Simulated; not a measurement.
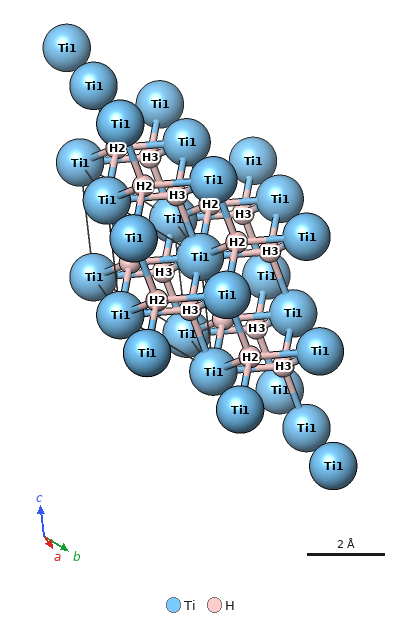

Fig. 1: The structure (ball-and-stick view of the cell of the calculation, repeated 2 × 2 × 2, seen slightly off an axis; atoms are numbered from 1 in the order of the input). An atom can appear more than once, as a periodic image. Near neighbours in the periodic cell (some may lie outside the picture): Ti has 8 H at 1.88 Å; H has 4 Ti at 1.88 Å.

## TiH2: phonon calculation

- system: TiH2 (3 atoms in the cell)
- method: DFT PBEsol, scalar-relativistic, plane waves, PAW, no spin polarisation

The structure derives from an entry of the Crystallography Open Database. It belongs to a series of runs on one base structure; here: zone-centre phonons at 3 GPa. Figures and captions count atoms from 1; the log counts them from 0 in places.

### The program's output
```
zone centre: on kpoints.mp_grid the ground state, and the responses unless they are solved on pairs of k-points, stand on 1166 of the mesh's 8000 k-points, reduced under 4 symmetry operations, with k and −k counted as one. Each operation leaves every solved displacement unchanged or reverses it
Engine: dft, aarch64-unknown-linux-gnu
Pseudopotentials: kind: paw
Pseudopotential: Ti, paw, valence charge 12, recommended cutoff 420 eV (normal), Ti.paw
Pseudopotential: H, paw, valence charge 1, recommended cutoff 420 eV (normal), H.paw
Functional definition: PBEsol
  exchange = pbesol_x
  correlation = pbesol_c
Crystal: 3 atoms, lattice volume = 20.608 Å³
Basis set: ecut = 420 eV, 411 PW (Γ), exchange–correlation on 48×48×48 points (8 copies of the dense FFT grid, shifted against one another)
Bands: 11, of which v1, the nominal top of the filled ones, is band 7 counted from 1 (6 counted from 0)
Symmetry: 16 space group operations
k-points: 1166 of 8000 (irreducible under 4 space group operations, time reversal used)
Non-local potential: Ti, projectors of the file, l = 0: 3, l = 1: 2, l = 2: 3, l = 3: 1
Non-local potential: H, projectors of the file, l = 0: 2, l = 1: 1
PAW form: soft (Blöchl's): semilocal exchange-correlation on the pseudo side does not see the compensation charge
PAW frozen core: Ti, regenerated for the run's functional, and the local potential with it (the file was generated under x = pbe(κ = 0.804, μ = 0.2195149727645171), c = pbe(β = 0.06672455060314922))
PAW one-centre angular grid: Ti, 590 points (default); XC on 64 Gauss nodes
PAW one-centre angular grid: H, 110 points (default); XC on 64 Gauss nodes
Initial density: superposition of atomic densities (neutral atoms: chi_scale 0, normalization atom), corrected by the library's trained network
Initial wavefunctions: pseudopotential atomic-orbital guess
Functional: x = pbesol(κ = 0.804, μ = 0.12345679012345678), c = pbesol(β = 0.046)
SCF iter   1: F=—  HF=-2506.964762 eV  |F-HF|=—  |Δ(HF+E_count)|=         —  Δρ=1.01e-2  dr2=1.24e-2  ethr=1.77e-3  ⟨swp⟩=4.3  Hψ=66695  notcnv=0
preconditioner: auto → none  [metal: Δε(μ)=0.004 eV  Ē_g=7.232 eV  σ=0.150 eV  W_gap=0.01  n_scr=8 (ndim 8)  ℏωp=20.0 eV  f_vac=0.000  D(μ)=1.40/eV (n_scr^D=14)  sad-step TF]
SCF iter   2: F=—  HF=-2506.961585 eV  |F-HF|=—  |Δ(HF+E_count)|=   3.18e-3  Δρ=5.64e-3  dr2=4.19e-3  ethr=8.89e-5  ⟨swp⟩=1.0  Hψ=22154  notcnv=0
SCF iter   3: F=—  HF=-2506.960170 eV  |F-HF|=—  |Δ(HF+E_count)|=   1.42e-3  Δρ=3.43e-4  dr2=8.82e-6  ethr=3.00e-5  ⟨swp⟩=2.0  Hψ=14952  notcnv=0
SCF iter   4: F=—  HF=-2506.960171 eV  |F-HF|=—  |Δ(HF+E_count)|=   9.63e-7  Δρ=1.16e-4  dr2=2.62e-6  ethr=6.30e-8  ⟨swp⟩=2.9  Hψ=24156  notcnv=0
SCF iter   5: F=—  HF=-2506.960171 eV  |F-HF|=—  |Δ(HF+E_count)|=   4.52e-8  Δρ=3.72e-5  dr2=1.67e-7  ethr=1.87e-8  ⟨swp⟩=2.0  Hψ=20211  notcnv=0
SCF iter   6: F=—  HF=-2506.960170 eV  |F-HF|=—  |Δ(HF+E_count)|=   3.15e-7  Δρ=4.85e-6  dr2=1.60e-9  ethr=1.20e-9  ⟨swp⟩=2.9  Hψ=22449  notcnv=0
SCF iter   7: F=—  HF=-2506.960170 eV  |F-HF|=—  |Δ(HF+E_count)|=  1.48e-10  Δρ=5.26e-7  dr2=2.19e-11  ethr=1.15e-11  ⟨swp⟩=2.9  Hψ=21766  notcnv=0
SCF iter   8: F=-2506.960170 eV  HF=-2506.960170 eV  |F-HF|=0.00e0  |Δ(HF+E_count)|=  4.55e-13  Δρ=3.68e-8  dr2=1.74e-13  ethr=1.00e-12  ⟨swp⟩=4.9  Hψ=46064  notcnv=0
SCF 1 converged in 8 iterations: F = -2506.960170 eV  dr2 = 1.74e-13
  greatest PAW one-centre occupation: 0.999 electrons in one spin orbital (limit 2), on the Ti atom at site 0 (counted from 0), in its partial waves of l = 0
```

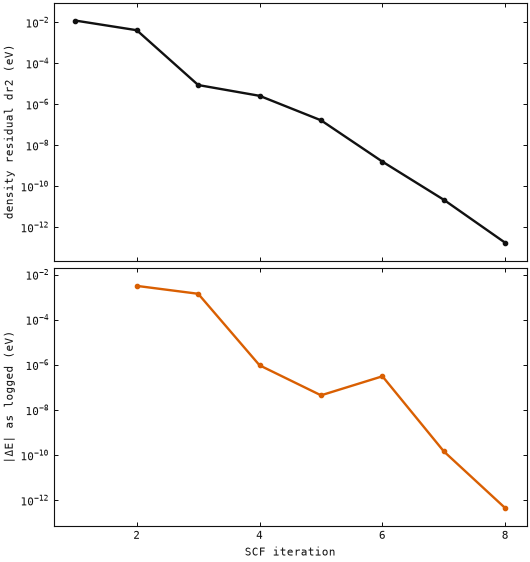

Fig. 2: Convergence of the self-consistent field: density residual dr2 and size of the energy change against the SCF iteration. The residual falls at every step.

```
DFPT response loops at Γ: preconditioner auto → Kerker (q_TF=auto, 2.558 Å⁻¹) (partly filled bands, converged f_vac=0.000); β = 1.00, the filter's whole step (`scf.mixing.beta` (0.50) is not read by the response loops under this deck's `scf.mixing.preconditioner`; to damp them name `kerker` or `kerker_dos`, under which they read `scf.mixing.beta`, and type it under 1.00, their step now; both keys bind the ground state too); Broyden in place of MSR1
SCF converged after 8 iterations
Free energy (F): -2506.960170 eV
Harris-Foulkes:  -2506.960170 eV  (|F-HF|=0.00e0)
Internal energy: -2506.860291 eV  (E = F + TS)
E sigma→0 (E₀):  -2506.910231 eV
Entropy (-TS):   -0.099879 eV (-33.293 meV/atom)
Fermi energy:    12.563141 eV
--- Per-component energies (eV) ---
  E_band       = -163.846029
  E_kinetic    = 303.795579
  E_local      = -855.139864  (includes V_loc(G=0)·N_el)
  E_nonlocal   = 11.667730
  E_hartree    = 347.735844
  E_xc         = -116.784769
  E_vxc        = -147.791604  (∫ρ·V_xc dr)
  E_paw        = -1023.592320  (= ΣΔE_a)
  E_vpaw       = -171.847042  (= ΣTr[D̂ρ^β])
  E_aug_tail   = -0.002526  (compensation charges beyond the density's cutoff)
  E_ewald      = -1174.679349
  E_core_change = 0.139384  (= ΣΔE_core)
  E_smearing   = -0.099879  (= −TS)
  E_closure    = -0.000000  (closes the sum)
  Σ components = -2506.960170   (vs F -2506.960170, Δ=0.00e0)
--- Band table (eV; the first three rows and the last of 1166) ---
  k-point 0: bands = ["-44.2883", "-20.4438", "-20.4438", "-20.4437", "1.8236", "12.2918", "12.2918", "12.2929", "13.3272", "14.2178", "14.2196"]
  k-point 1: bands = ["-44.2859", "-20.4564", "-20.4478", "-20.4477", "1.9115", "11.5780", "12.3339", "12.3350", "14.0975", "14.1443", "14.2411"]
  k-point 2: bands = ["-44.2790", "-20.4924", "-20.4592", "-20.4591", "2.1718", "10.5898", "12.4601", "12.4611", "13.9205", "14.3051", "15.2490"]
  k-point 1165: bands = ["-44.1906", "-20.9164", "-20.6035", "-20.6035", "6.4496", "7.4355", "9.3784", "15.1899", "15.2042", "15.2042", "20.1829"]
--- Phonons (Γ-DFPT): 4 representative perturbations + reference, on 1166 of 8000 k-points (Σ response iterations 14) ---
  k mesh reduced under 4 symmetry operations, with k and −k counted as one. Each operation leaves every solved displacement unchanged or reverses it
  ASR residual: 2.212e-3 → 0.000e0 eV/Å²; symmetrization residual: 2.519e-7 eV/Å²
  ASR residual per site (eV/Å²): 2.21e-3 2.04e-5 2.04e-5
  Γ frequencies (cm⁻¹): 0.00 0.00 0.00 1187.15 1187.15 1187.25 1341.17 1341.17 1341.30
  non-analytic LO–TO correction: not included (Born effective charges unavailable; polar crystals: no LO–TO splitting at Γ)
```

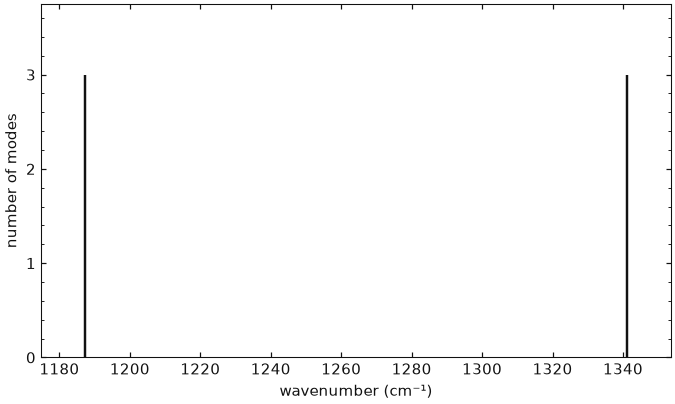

Fig. 3: Optical phonons at the zone centre (no LO–TO term); neighbouring modes closer than 3 cm⁻¹ are counted in one stick. 6 modes from 1187 to 1341 cm⁻¹, none imaginary.

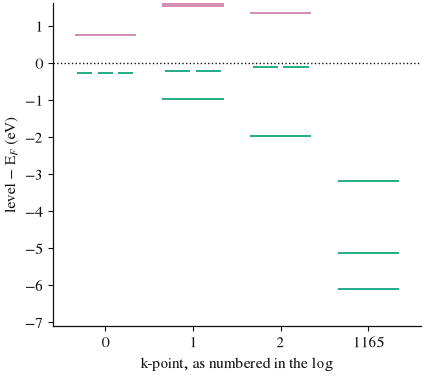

Fig. 4: Kohn–Sham levels near the Fermi level (dotted) at the few k-points that the log prints; levels within 0.02 eV of each other stand side by side. The system is metallic on the full mesh.

This output came from the following input.

### Input file
```yaml
crystal:
  lattice:
    - [-1.5388107109, 1.5388107109, 2.1757365711]
    - [1.5388107109, -1.5388107109, 2.1757365711]
    - [1.5388107109, 1.5388107109, -2.1757365711]
  atoms:
    - { symbol: Ti, position: [0.0, 0.0, 0.0] }
    - { symbol: H, position: [0.75, 0.25, 0.5] }
    - { symbol: H, position: [0.25, 0.75, 0.5] }
basis:
  ecutwfc: 420
kpoints:
  mp_grid: { grid: [20, 20, 20] }
hamiltonian:
  xc: pbesol
scf:
  occupations: { method: fermi_dirac, width: 0.15 }
output:
  eigenvalues: true
phonons:
  method: dfpt
  eigenvectors: true
```

Launch command:
```bash
dft run input.yaml --threads 1 --pin off --max-ram 3072MiB --backend cpu --events-out ev --progress --plain --runs-dir out
```

### Summary

```tsv
quantity	value
outcome	converged
space group (tolerance 0.01 Å)	Fm-3m (225)
electrons treated	14
free energy	−2506.9602 eV
Fermi energy	12.563 eV
gap on the k-point mesh	none (metallic)
hardware	1 thread of Arm Neoverse V2, 24 GiB of memory available, shared host
wall time	97 s
peak memory	1.1 GiB
```

### Notes

Results are sensitive to the k-point mesh.
